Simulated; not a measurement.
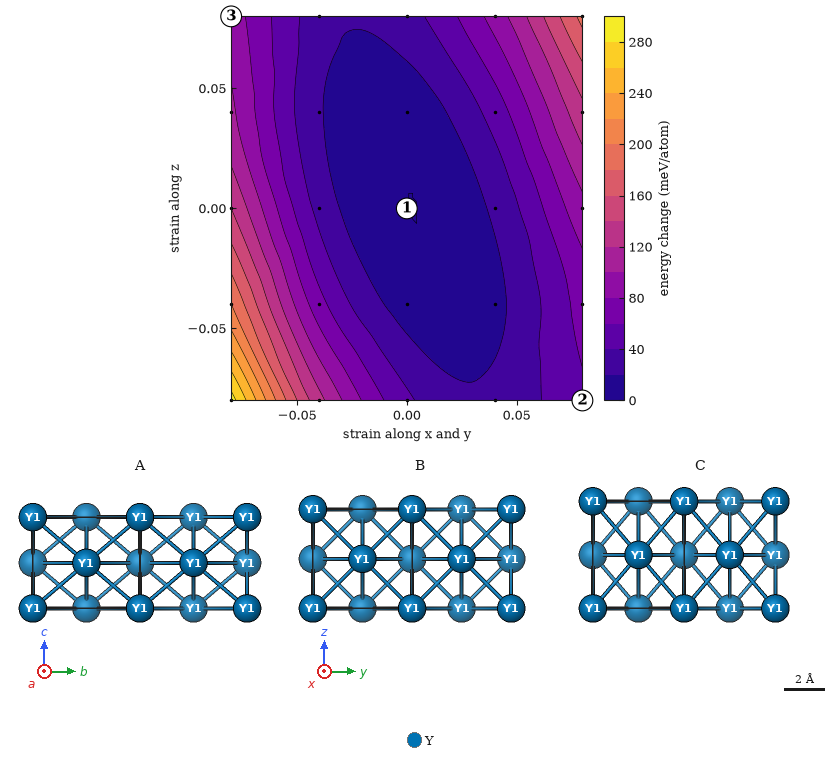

A scan of a crystal of Y (Fm-3m): the cell is strained equally along x and y and separately along z, with the atoms kept at their fractional coordinates. x, y and z are the Cartesian axes of the input. The map is interpolated between the computed points (dots). The frames are shuffled; each belongs to one numbered point. The picture is a ball-and-stick view of the conventional cell (4 times the calculation's cell), repeated 1 × 2 × 1 with one cell outlined, seen along the a axis. Lengths and directions refer to the drawn axes.

Theory: DFT PBEsol, scalar-relativistic, plane waves, PAW. Set-up: plane-wave cutoff 420 eV; k-point mesh 16 × 16 × 16; occupations gaussian; smearing width 0.15 eV; no spin polarisation. Energies (free energies at the smearing named) are counted from the cell as listed in its source, which wasn't relaxed.

> Which frame belongs to which numbered point?

Point 1 is frame B, at (0.000, 0.000) and 0.0 meV/atom; 2 is frame A, at (0.080, −0.080) and 55.9 meV/atom; 3 is frame C, at (−0.080, 0.080) and 90.3 meV/atom. In pairs of (strain along x and y; strain along z): the lowest computed point lies at (0.000, 0.000) (0.0 meV/atom), the highest at (−0.080, −0.080) (289.0 meV/atom). The valley is tilted: raising the in-plane strain is made harder by raising the strain along z (cross term 0.59 of the geometric mean of the two curvatures). Over the ranges scanned the energy rises more along the first axis, the in-plane strain. The pressure runs from −6.5 GPa at (0.080, 0.080) to 15.9 GPa at (−0.080, −0.080).

Time and hardware: 25 of the runs behind this (PBEsol single point) took 0.65 to 2.4 s of wall time each (median 1.6 s), on one thread of Arm Neoverse V1 (where recorded). Launch command of the longest: `dft run input.yaml --threads 1 --pin off --max-ram 2560MiB --backend cpu --events-out ev --progress --plain --runs-dir out`. Some hosts were shared with other jobs. The program was a development build.
